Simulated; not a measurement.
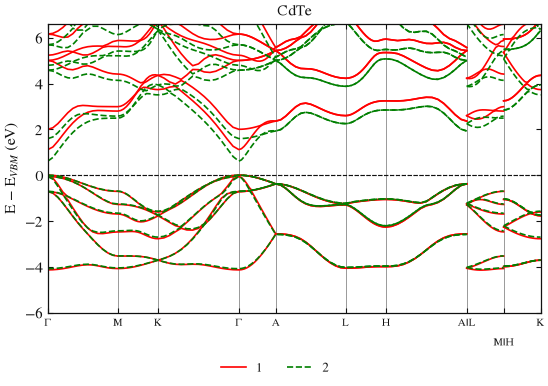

Band structures of CdTe, space group P6_3mc (No. 186), 4 atoms in the cell, by two methods on the same cell. Each is counted from its own valence-band top.

Which curve is which? The methods: r2SCAN, PBE.

Answer. 1 is r2SCAN; 2 is PBE. r2SCAN gives a gap of 1.12 eV along the path and PBE gives a gap of 0.61 eV along the path.

Settings. r2SCAN: DFT r2SCAN, scalar-relativistic, plane waves, PAW, no spin polarisation, 6×6×4 k mesh, 500 eV cutoff, Gaussian smearing of 0.02 eV. PBE: DFT PBE, scalar-relativistic, plane waves, PAW, no spin polarisation, 6×6×4 k mesh, 420 eV cutoff, Gaussian smearing of 0.02 eV.

Spin-orbit coupling is left out, which matters for Te.

Timing: of two timed runs behind this (inputs of 4 atoms), the shorter took 3.1 min of wall time and the longer 3.4 min, on one thread of Intel Xeon at 2.5 GHz (Skylake/Cascade Lake). The hosts were shared, and the program was a development build.
